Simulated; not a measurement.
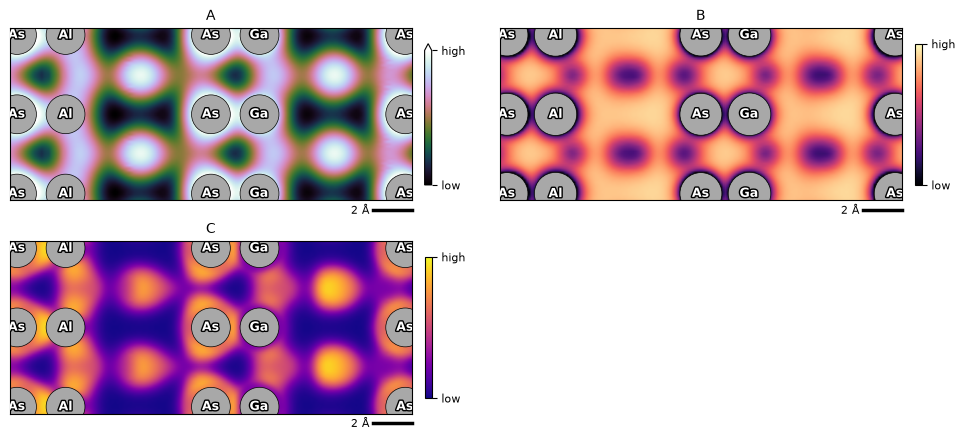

AlGaAs$_{2}$: 3 fields on the (11̄0) plane of the conventional cell, with unlabelled colour scales. Grey discs cover the atomic cores.

Space group R3m; a cell that goes back to a database of computed crystals (as listed there, or changed since), not necessarily the ambient phase; computed pressure about −3 GPa in this cell.

Method: Kohn-Sham DFT of a periodic cell, PBEsol, built-in PAW.

**The panels show electron localisation function, electrostatic potential energy of an electron and valence pseudo-density in some order. Assign them.**

Panel A: valence pseudo-density. Panel B: electrostatic potential energy of an electron (low next to the atoms, rising into the space between them). Panel C: electron localisation function. From the grid: Al–As (2.49 Å): ρ is about 0.46 e/Å³ halfway; the ELF peaks at about 0.90 between the atoms, as expected for localised, covalent bonding. Ga–As (2.49 Å): ρ at the midpoint is about 0.46 e/Å³; the ELF peaks at about 0.75 between the atoms, as expected for a covalent bond.

Cost: a run of the PBEsol single point behind this (4 atoms in its input) took 21 s of wall time on one thread of Intel Xeon at 2.3 GHz, with a peak memory of 0.48 GiB. The host was shared, and the program was a development build.
